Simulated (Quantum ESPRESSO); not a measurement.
# Energy of TaRu along an even scaling of the cell

System: TaRu (P4/mmm, 2 atoms in the cell).
Method: Kohn-Sham DFT of a periodic cell, PBEsol, GBRV 1.5 PBEsol, no spin polarisation (Quantum ESPRESSO 7.5).

The 7 runs differ only in the geometry, by an even scaling of the cell at fixed fractional positions. The structure derives from an entry of the Crystallography Open Database.

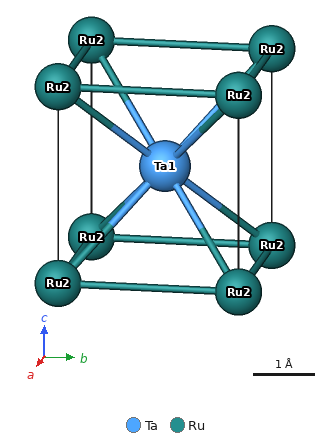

Figure 1. The structure of run 4 (ball-and-stick view of the cell of the calculation, seen slightly off an axis; atoms are numbered from 1 in the order of the input). An atom can appear more than once, as a periodic image.

### Input file of run 4
```
&CONTROL
  calculation = 'scf'
  prefix = 'pwscf'
  outdir = './tmp'
  pseudo_dir = './pseudo'
  tprnfor = .true.
  tstress = .true.
  disk_io = 'low'
/
&SYSTEM
  ibrav = 0
  celldm(1) = 8
  nat = 2
  ntyp = 2
  ecutwfc = 56
  ecutrho = 448
  nbnd = 22
  occupations = 'smearing'
  smearing = 'fd'
  degauss = 0.00367493
/
&ELECTRONS
  conv_thr = 4d-10
  electron_maxstep = 120
  mixing_beta = 0.5
/
ATOMIC_SPECIES
Ta   180.9479 ta_pbesol_v1.uspp.F.UPF
Ru   101.0700 ru_pbesol_v1.2.uspp.F.UPF
CELL_PARAMETERS alat
  0.7211667323103   0.0000000000000   0.0000000000000
  0.0000000000000   0.7211667323103   0.0000000000000
  0.0000000000000   0.0000000000000   0.8005352295446
ATOMIC_POSITIONS crystal
Ta     0.5000000000    0.5000000000    0.5000000000
Ru     0.0000000000    0.0000000000    0.0000000000
K_POINTS automatic
9 9 8 0 0 0
```

### File pp_density.in of run 4
```
&INPUTPP
  prefix = 'pwscf'
  outdir = './tmp'
  filplot = 'density.dat'
  plot_num = 0
/
&PLOT
  nfile = 1
  filepp(1) = 'density.dat'
  iflag = 3
  output_format = 6
  fileout = 'density.cube'
/
```

### File pp_potential.in of run 4
```
&INPUTPP
  prefix = 'pwscf'
  outdir = './tmp'
  filplot = 'potential.dat'
  plot_num = 11
/
&PLOT
  nfile = 1
  filepp(1) = 'potential.dat'
  iflag = 3
  output_format = 6
  fileout = 'potential.cube'
/
```

Command:
```bash
OMP_NUM_THREADS=1 mpirun -n 2 pw.x -nk 2 -in pw.in > pw.out
OMP_NUM_THREADS=1 mpirun -n 1 pp.x -in pp_density.in > pp_density.out
OMP_NUM_THREADS=1 mpirun -n 1 pp.x -in pp_potential.in > pp_potential.out
```

Lattice vectors (Å) and fractional positions of run 4:
```
   3.053000    0.000000    0.000000
   0.000000    3.053000    0.000000
   0.000000    0.000000    3.389000
Ta  0.500000  0.500000  0.500000
Ru  0.000000  0.000000  0.000000
```

Run 2 has the same physical settings and fractional positions; its lattice vectors (Å) are:
```
   3.011738    0.000000    0.000000
   0.000000    3.011738    0.000000
   0.000000    0.000000    3.343197
```

### Results, with one run withheld

| run | volume per atom (Å³) | free energy per atom, from the lowest run given (meV) | pressure (GPa) |
| --- | --- | --- | --- |
| 1 | 14.846 | 23.76 | 12.45 |
| 2 | 15.162 | ? | ? |
| 3 | 15.478 | 0.00 | −0.04 |
| 4 | 15.794 | 5.32 | −5.34 |
| 5 | 16.110 | 20.55 | −10.11 |
| 6 | 16.426 | 44.70 | −14.38 |
| 7 | 16.742 | 76.83 | −18.21 |

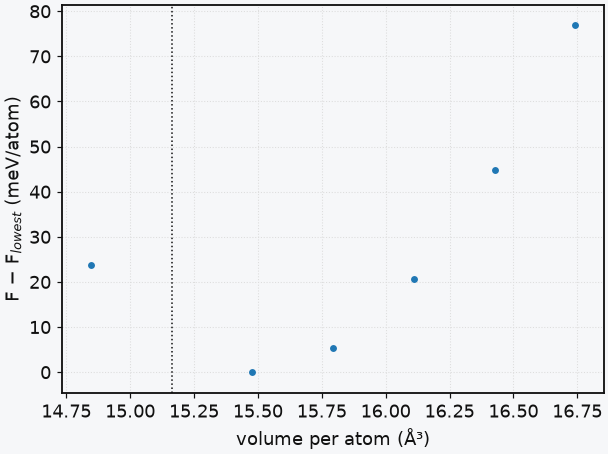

Figure 2. Free energy per atom of the runs given; the dotted line marks run 2.

Fit the runs given and predict run 2.

A cubic polynomial in V^(−2/3) (the Birch–Murnaghan form), fitted to the 6 runs given, misses them by at most 0.01 meV per atom. With x = V^(−2/3) − 0.15829 Å⁻², it reads F = 8.4815 − 6227.7 x + 1.1402e+06 x² + 1.0493e+06 x³ (meV per atom). At run 2 it gives 5.72 meV per atom, and the run itself gives 5.73. The slope of the fit gives a pressure −dF/dV of 5.91 GPa there, and the run prints 5.87 GPa. The fit has its minimum at 15.478 Å³ per atom, where V d²F/dV² gives 274 GPa. Cell shape and fractional positions are held, so this is the stiffness under even scaling; the relaxed bulk modulus wasn't computed.

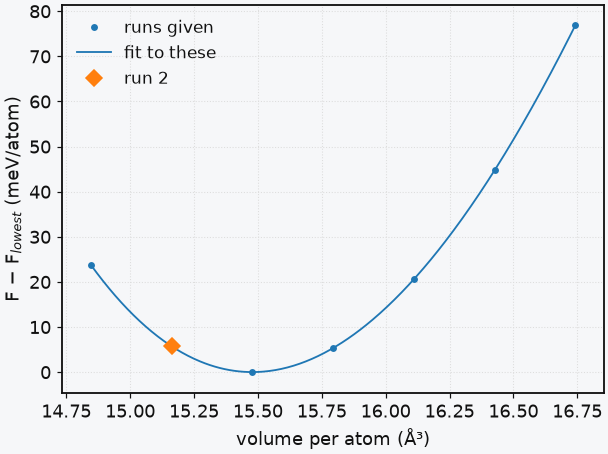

Figure 3. The fit and the withheld run.

### Some lines of the output (run 2)
```
[...]
     number of k points=    75  Fermi-Dirac smearing, width (Ry)=  0.0037
     total energy              =    -335.74899860 Ry
     total energy              =    -335.72015326 Ry
     total energy              =    -336.02723450 Ry
     total energy              =    -336.04268221 Ry
     total energy              =    -336.04338443 Ry
     total energy              =    -336.04353204 Ry
     total energy              =    -336.04354837 Ry
     total energy              =    -336.04354867 Ry
     the Fermi energy is    22.4538 ev
!    total energy              =    -336.04354867 Ry
     The total energy is F=E-TS. E is the sum of the following terms:
     Computing stress (Cartesian axis) and pressure
          total   stress  (Ry/bohr**3)                   (kbar)     P=       58.69
```

Notes on the run: negative rho. Spin–orbit coupling is left out, which matters for Ta.

Time and hardware: 7 timed runs behind this (PBEsol single point; inputs of 2 atoms) needed 19 to 22 s of wall time each (median 21 s), on 2 MPI ranks of Arm Neoverse V2. The hosts were shared with other jobs, which can slow a run.
